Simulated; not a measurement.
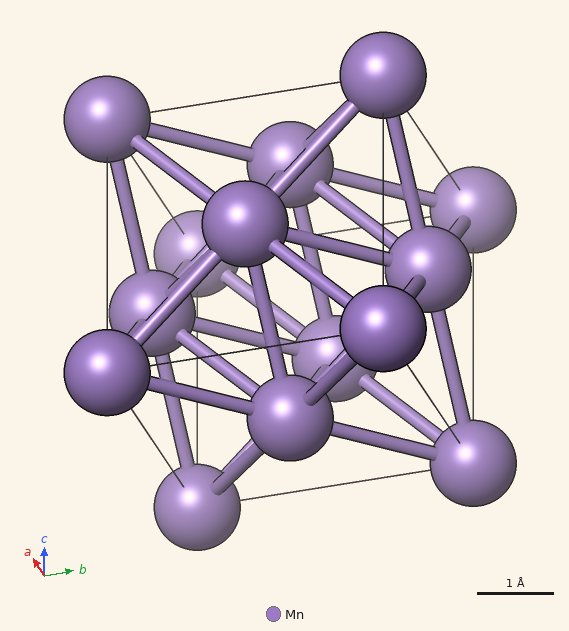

The crystal in a ball-and-stick representation, seen from a general direction. The wireframe shows the conventional unit cell.

**Determine the atoms per cell.**

4 (manganese), counting shared atoms by their share.

**What is the Hermann-Mauguin symbol of the space group?**

Fm-3m (No. 225), with Mn on 4a.

**What is the name of this structure type?**

Face-centred cubic (Cu type).

The structure was taken from a measured structure from the Crystallography Open Database. Earlier steps of the study may have refined or changed the cell and positions. It went into a calculation with the program.

At this level of theory the cell isn't at rest (stretched, at -13 GPa), so its distances can differ from those at equilibrium, the more so the softer the solid.

The run behind this (2 atoms in its input) took 8.4 s (wall time) on 2 threads (processor not recorded). The program was a development build.
